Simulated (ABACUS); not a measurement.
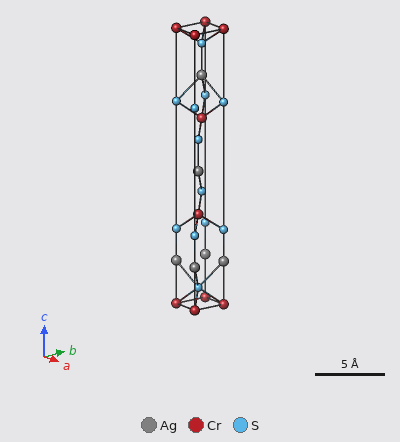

Fig. 1: The structure (ball-and-stick view of the cell 3 times as large as that of the calculation, set on its symmetry axes, seen slightly off an axis). An atom can appear more than once, as a periodic image. Near neighbours in the periodic cell (some may lie outside the picture): Ag has 4 S at 2.36 to 2.71 Å; Cr has 6 S at 2.39 to 2.45 Å; S has 3 Ag at 2.71 Å and 3 Cr at 2.45 Å; S has 1 Ag at 2.36 Å and 3 Cr at 2.39 Å.

# CrAgS2: single-point calculation (part 1 of 2)

The run: single-point calculation of CrAgS2 (R3m, 4 atoms in the cell). Method and program: Kohn-Sham DFT of a periodic cell, PBEsol, PseudoDojo NC SR 0.4.1 PBEsol standard, spin-polarised (ABACUS 3.10.1).

The structure derives from an entry of the Crystallography Open Database.

## Input
```
INPUT_PARAMETERS
suffix              CrAgS2
calculation         scf
basis_type          pw
pseudo_dir          ./
symmetry            1
dft_functional      pbesol
ecutwfc             95
pseudo_rcut         7
nspin               2
nbands              30
ks_solver           dav
smearing_method     fd
smearing_sigma      0.00367493
scf_thr             1e-08
scf_nmax            100
mixing_type         broyden
mixing_beta         0.4
cal_force           1
cal_stress          1
kpar                4
```

## File STRU
```
ATOMIC_SPECIES
Ag 107.8682 Ag.upf
Cr 51.9961 Cr.upf
S 32.0600 S.upf

LATTICE_CONSTANT
1.8897261246

LATTICE_VECTORS
1.7487000000 1.0096124157 6.8270000000
-1.7487000000 1.0096124157 6.8270000000
0.0000000000 -2.0192248315 6.8270000000

ATOMIC_POSITIONS
Direct

Ag
0.0
1
0.8440000000 0.8440000000 0.8440000000 1 1 1 mag 0

Cr
0.0
1
0.0000000000 0.0000000000 0.0000000000 1 1 1 mag 3

S
0.0
2
0.2659000000 0.2659000000 0.2659000000 1 1 1 mag 0
0.7287000000 0.7287000000 0.7287000000 1 1 1 mag 0
```

## File KPT
```
K_POINTS
0
Gamma
9 9 9 0 0 0
```

Hardware: 4 threads of Intel Xeon (Granite Rapids), 32 GiB of memory available, shared host.

Launch command:
```bash
OMP_NUM_THREADS=1 mpirun -np 4 abacus > log
```

## Log
```
ABACUS v3.10.1

               Atomic-orbital Based Ab-initio Computation at UStc

 ------------------------------------------------------------------------------------

 READING GENERAL INFORMATION
                           global_out_dir = OUT.CrAgS2/
                           global_in_card = INPUT
                               pseudo_dir = ./
                              orbital_dir =
                                    DSIZE = 4
                                    GSIZE = 1

 READING UNITCELL INFORMATION
                                    ntype = 3
                  lattice constant (Bohr) = 1.88973
              lattice constant (Angstrom) = 1

 READING ATOM TYPE 1
                               atom label = Ag
                      L=0, number of zeta = 1
                      L=1, number of zeta = 1
                      L=2, number of zeta = 1
             number of atom for this type = 1
               magnetization of element 1 = 0

 READING ATOM TYPE 2
                               atom label = Cr
                      L=0, number of zeta = 1
                      L=1, number of zeta = 1
                      L=2, number of zeta = 1
             number of atom for this type = 1
               magnetization of element 2 = 3

 READING ATOM TYPE 3
                               atom label = S
                      L=0, number of zeta = 1
                      L=1, number of zeta = 1
                      L=2, number of zeta = 1
             number of atom for this type = 2
               magnetization of element 3 = 0

                        TOTAL ATOM NUMBER = 4
DIRECT COORDINATES
    atom                   x                   y                   z     mag                  vx                  vy                  vz
taud_Ag1            0.8440000000        0.8440000000        0.8440000000  0.0000        0.0000000000        0.0000000000        0.0000000000
taud_Cr1            0.0000000000        0.0000000000        0.0000000000  3.0000        0.0000000000        0.0000000000        0.0000000000
taud_S1            0.2659000000        0.2659000000        0.2659000000  0.0000        0.0000000000        0.0000000000        0.0000000000
taud_S2            0.7287000000        0.7287000000        0.7287000000  0.0000        0.0000000000        0.0000000000        0.0000000000

                          Volume (Bohr^3) = 488.031
                             Volume (A^3) = 72.3187

 Lattice vectors: (Cartesian coordinate: in unit of a_0)
              +1.7487            +1.00961              +6.827
              -1.7487            +1.00961              +6.827
                   +0            -2.01922              +6.827
 Reciprocal vectors: (Cartesian coordinate: in unit of 2 pi/a_0)
            +0.285927            +0.16508          +0.0488257
            -0.285927            +0.16508          +0.0488257
                   +0            -0.33016          +0.0488257
 The esolver type has been set to : ksdft_pw

                PAO radial cut off (Bohr) = 7

 Read in pseudopotential file is Ag.upf
                     pseudopotential type = NC
          exchange-correlation functional = PBESOL
                 nonlocal core correction = 1
                        valence electrons = 19
                                     lmax = 2
                           number of zeta = 4
                     number of projectors = 6
                           L of projector = 0
                           L of projector = 0
                           L of projector = 1
                           L of projector = 1
                           L of projector = 2
                           L of projector = 2
                PAO radial cut off (Bohr) = 7

 Read in pseudopotential file is Cr.upf
                     pseudopotential type = NC
          exchange-correlation functional = PBESOL
                 nonlocal core correction = 1
                        valence electrons = 14
                                     lmax = 2
                           number of zeta = 4
                     number of projectors = 6
                           L of projector = 0
                           L of projector = 0
                           L of projector = 1
                           L of projector = 1
                           L of projector = 2
                           L of projector = 2
                PAO radial cut off (Bohr) = 7

 Read in pseudopotential file is S.upf
                     pseudopotential type = NC
          exchange-correlation functional = PBESOL
                 nonlocal core correction = 1
                        valence electrons = 6
                                     lmax = 2
                           number of zeta = 2
                     number of projectors = 6
                           L of projector = 0
                           L of projector = 0
                           L of projector = 1
                           L of projector = 1
                           L of projector = 2
                           L of projector = 2
     initial pseudo atomic orbital number = 28
 The readin total magnetization is 3

 SETUP THE ELECTRONS NUMBER
            electron number of element Ag = 19
      total electron number of element Ag = 19
            electron number of element Cr = 14
      total electron number of element Cr = 14
             electron number of element S = 6
       total electron number of element S = 12
            AUTOSET number of electrons:  = 45
                           occupied bands = 23
                                   NBANDS = 30
                                   NLOCAL = 36

%%%%%%%%%%%%%%%%%%%%%%%%%%%%%%%%%%%%%%%%%%%%%%%%%%%%%%%%%%%%%%%%%%%%%%%%%%%%%%%%%%%%%%%%%%%%%%%%%%%%%%%%%%
 Warning: the number of valence electrons in pseudopotential > 11 for Ag: [Kr] 4d10 5s1
 Warning: the number of valence electrons in pseudopotential > 6 for Cr: [Ar] 3d5 4s1
 Pseudopotentials with additional electrons can yield (more) accurate outcomes, but may be less efficient.
 If you're confident that your chosen pseudopotential is appropriate, you can safely ignore this warning.
%%%%%%%%%%%%%%%%%%%%%%%%%%%%%%%%%%%%%%%%%%%%%%%%%%%%%%%%%%%%%%%%%%%%%%%%%%%%%%%%%%%%%%%%%%%%%%%%%%%%%%%%%%

 SETUP THE PLANE WAVE BASIS
 energy cutoff for charge/potential (unit:Ry) = 380
            fft grid for charge/potential = [ 90, 90, 90 ]
                        fft grid division = [ 1, 1, 1 ]
        big fft grid for charge/potential = [ 90, 90, 90 ]
                                     nbxx = 729000
                                     nrxx = 729000

 SETUP PLANE WAVES FOR CHARGE/POTENTIAL
                    number of plane waves = 61125
                         number of sticks = 2605

 PARALLEL PW FOR CHARGE/POTENTIAL
     PROC   COLUMNS(POT)             PW
        1           2605          61125
 --------------- sum -------------------
        1           2605          61125
                            number of |g| = 4427
                                  max |g| = 34.3571
                                  min |g| = 0

----------- Double Check Mixing Parameters Begin ------------
mixing_type: broyden
mixing_beta: 0.4
mixing_gg0: 1
mixing_gg0_min: 0.1
mixing_beta_mag: 1.6
mixing_gg0_mag: 0
mixing_ndim: 8
----------- Double Check Mixing Parameters End ------------

 LATTICE VECTORS: (CARTESIAN COORDINATE: IN UNIT OF A0)
              +1.7487            +1.00961              +6.827
              -1.7487            +1.00961              +6.827
                   +0            -2.01922              +6.827
                       right hand lattice = 1
                                   NORM_A = 7.11935
                                   NORM_B = 7.11935
                                   NORM_C = 7.11935
                           ALPHA (DEGREE) = 28.4377
                           BETA  (DEGREE) = 28.4377
                           GAMMA (DEGREE) = 28.4377

 The lattice vectors have been changed (STRU_SIMPLE.cif)

(for optimal symmetric configuration:)
                             BRAVAIS TYPE = 7
                     BRAVAIS LATTICE NAME = 07. Rhombohedral (Trigonal) cell
                                    ibrav = 7
                                    IBRAV = 7
                                  BRAVAIS = TRIGONAL (RHOMBOEDRIC) CELL
                       LATTICE CONSTANT A = 7.11935
                               COS(ALPHA) = 0.879336
Original cell was already a primitive cell.
                        ROTATION MATRICES = 12
              PURE POINT GROUP OPERATIONS = 6
                   SPACE GROUP OPERATIONS = 6
                                       C2 = 0
                                       C3 = 2
                                       C4 = 0
                                       C6 = 0
                                       S1 = 3
                                       S3 = 0
                                       S4 = 0
                                       S6 = 0
                              POINT GROUP = C_3v
                                       C2 = 0
                                       C3 = 2
                                       C4 = 0
                                       C6 = 0
                                       S1 = 3
                                       S3 = 0
                                       S4 = 0
                                       S6 = 0
               POINT GROUP IN SPACE GROUP = C_3v

 SETUP K-POINTS
                                    nspin = 2
                   Input type of k points = Monkhorst-Pack(Gamma)
                                   nkstot = 729
                       right hand lattice = 1
(for reciprocal lattice: )
                             BRAVAIS TYPE = 7
                     BRAVAIS LATTICE NAME = 07. Rhombohedral (Trigonal) cell
                                    ibrav = 7
                       right hand lattice = 1
(for k-lattice: )
                             BRAVAIS TYPE = 7
                     BRAVAIS LATTICE NAME = 07. Rhombohedral (Trigonal) cell
                                    ibrav = 7
                       right hand lattice = 1
                        ROTATION MATRICES = 12
                               nkstot_ibz = 85
K-POINTS REDUCTION ACCORDING TO SYMMETRY
     IBZ    DIRECT_X    DIRECT_Y    DIRECT_Z  WEIGHT  ibz2bz
       1  0.00000000  0.00000000  0.00000000  0.0014       0
       2  0.11111111  0.00000000  0.00000000  0.0082       1
       3  0.22222222  0.00000000  0.00000000  0.0082       2
       4  0.33333333  0.00000000  0.00000000  0.0082       3
       5  0.44444444  0.00000000  0.00000000  0.0082       4
       6  0.11111111  0.11111111  0.00000000  0.0082      10
       7  0.22222222  0.11111111  0.00000000  0.0165      11
       8  0.33333333  0.11111111  0.00000000  0.0165      12
       9  0.44444444  0.11111111  0.00000000  0.0165      13
      10 -0.11111111  0.44444444  0.00000000  0.0165      14
      11 -0.11111111  0.33333333  0.00000000  0.0165      15
      12 -0.11111111  0.22222222  0.00000000  0.0165      16
      13 -0.11111111  0.11111111  0.00000000  0.0082      17
      14  0.22222222  0.22222222  0.00000000  0.0082      20
      15  0.33333333  0.22222222  0.00000000  0.0165      21
      16  0.44444444  0.22222222  0.00000000  0.0165      22
      17 -0.22222222  0.44444444  0.00000000  0.0165      23
      18 -0.22222222  0.33333333  0.00000000  0.0165      24
      19 -0.22222222  0.22222222  0.00000000  0.0082      25
      20  0.33333333  0.33333333  0.00000000  0.0082      30
      21  0.44444444  0.33333333  0.00000000  0.0165      31
      22 -0.33333333  0.44444444  0.00000000  0.0165      32
      23 -0.33333333  0.33333333  0.00000000  0.0082      33
      24  0.44444444  0.44444444  0.00000000  0.0082      40
      25 -0.44444444  0.44444444  0.00000000  0.0082      41
      26  0.11111111  0.11111111  0.11111111  0.0027      91
      27  0.22222222  0.11111111  0.11111111  0.0082      92
      28  0.33333333  0.11111111  0.11111111  0.0082      93
      29  0.11111111  0.11111111  0.44444444  0.0082      94
      30 -0.11111111 -0.11111111  0.44444444  0.0082      95
[... 55 further k points ...]

                               nkstot now = 85
[... K-POINTS DIRECT COORDINATES: 85 rows ...]

           k-point number in this process = 22
       minimum distributed K point number = 21
[... stars of the k points ...]
                             nks(nspin=2) = 44
                          nkstot(nspin=2) = 170

[... K-POINTS CARTESIAN COORDINATES: 44 rows ...]

[... K-POINTS DIRECT COORDINATES: 44 rows ...]

 SETUP PLANE WAVES FOR WAVE FUNCTIONS
     energy cutoff for wavefunc (unit:Ry) = 95
              fft grid for wave functions = [ 90, 90, 90 ]
                    number of plane waves = 9463
                         number of sticks = 753

 PARALLEL PW FOR WAVE FUNCTIONS
     PROC   COLUMNS(POT)             PW
        1            753           9463
 --------------- sum -------------------
        1            753           9463

 SETUP NONLOCAL PSEUDOPOTENTIALS IN PLANE WAVE BASIS
 Ag non-local projectors:
 projector 1 L=0
 projector 2 L=0
 projector 3 L=1
 projector 4 L=1
 projector 5 L=2
 projector 6 L=2
 Cr non-local projectors:
 projector 1 L=0
 projector 2 L=0
 projector 3 L=1
 projector 4 L=1
 projector 5 L=2
 projector 6 L=2
 S non-local projectors:
 projector 1 L=0
 projector 2 L=0
 projector 3 L=1
 projector 4 L=1
 projector 5 L=2
 projector 6 L=2
      TOTAL NUMBER OF NONLOCAL PROJECTORS = 72

 Init Non-Local PseudoPotential table :
 Init Non-Local-Pseudopotential done.

                                     npwx = 7652

 Make real space PAO into reciprocal space.
       max mesh points in Pseudopotential = 701
     dq(describe PAO in reciprocal space) = 0.01
                                    max q = 1174

 number of pseudo atomic orbitals for Ag is 4
WARNING: norm of atomic wavefunction # 3 of atomic type Ag is 0.999966, renormalized
WARNING: norm of atomic wavefunction # 4 of atomic type Ag is 0.994543, renormalized

 number of pseudo atomic orbitals for Cr is 4
WARNING: norm of atomic wavefunction # 3 of atomic type Cr is 0.999203, renormalized
WARNING: norm of atomic wavefunction # 4 of atomic type Cr is 0.990419, renormalized

 number of pseudo atomic orbitals for S is 2
WARNING: norm of atomic wavefunction # 1 of atomic type S is 0.999996, renormalized
WARNING: norm of atomic wavefunction # 2 of atomic type S is 0.999702, renormalized

 -------------------------------------------
 SELF-CONSISTENT
 -------------------------------------------

                                 init_chg = atomic

 PW ALGORITHM --------------- ION=   1  ELEC=   1--------------------------------

          total magnetism (Bohr mag/cell) = 2.67175
       absolute magnetism (Bohr mag/cell) = 2.75841
                        nelec for spin up = 23.8359
                      nelec for spin down = 21.1641

 Density error is 1.04700562396
                          Error Threshold = 0.01
----------------------------------------------------------
     Energy           Rydberg                 eV
----------------------------------------------------------
 E_KohnSham     -531.4836302284      -7231.2057648318
 E_Harris       -547.2531877384      -7445.7616019054
 E_Fermi        0.8774121843         11.9378052014
----------------------------------------------------------

 PW ALGORITHM --------------- ION=   1  ELEC=   2--------------------------------
          total magnetism (Bohr mag/cell) = 2.62033791316
       absolute magnetism (Bohr mag/cell) = 2.71095075248
                        nelec for spin up = 23.8101689566
                      nelec for spin down = 21.1898310434

 Density error is 1.67095554432
                          Error Threshold = 0.00232667916436
----------------------------------------------------------
     Energy           Rydberg                 eV
----------------------------------------------------------
 E_KohnSham     -531.5470476142      -7232.0686026307
 E_Harris       -521.0861801645      -7089.7411992919
 E_Fermi        0.7049717582         9.5916328405
----------------------------------------------------------

 PW ALGORITHM --------------- ION=   1  ELEC=   3--------------------------------
          total magnetism (Bohr mag/cell) = 2.99540153245
       absolute magnetism (Bohr mag/cell) = 3.10654454356
                        nelec for spin up = 23.9977007662
                      nelec for spin down = 21.0022992338

 Density error is 0.124227050751
                          Error Threshold = 0.00232667916436
----------------------------------------------------------
     Energy           Rydberg                 eV
----------------------------------------------------------
 E_KohnSham     -531.8065115247      -7235.5987902381
 E_Harris       -534.0801466573      -7266.5331832150
 E_Fermi        0.8043925482         10.9443220848
----------------------------------------------------------

 PW ALGORITHM --------------- ION=   1  ELEC=   4--------------------------------
          total magnetism (Bohr mag/cell) = 2.99991950097
       absolute magnetism (Bohr mag/cell) = 3.21174225955
                        nelec for spin up = 23.9999597505
                      nelec for spin down = 21.0000402495

 Density error is 0.0187414931789
                          Error Threshold = 0.00027606011278
----------------------------------------------------------
     Energy           Rydberg                 eV
```

Time and hardware: the PBEsol single point behind this (4 atoms in its input) took 12 min (wall time) on 4 MPI ranks of Intel Xeon 6975P-C (Granite Rapids). The machine was shared, so the time is rough.
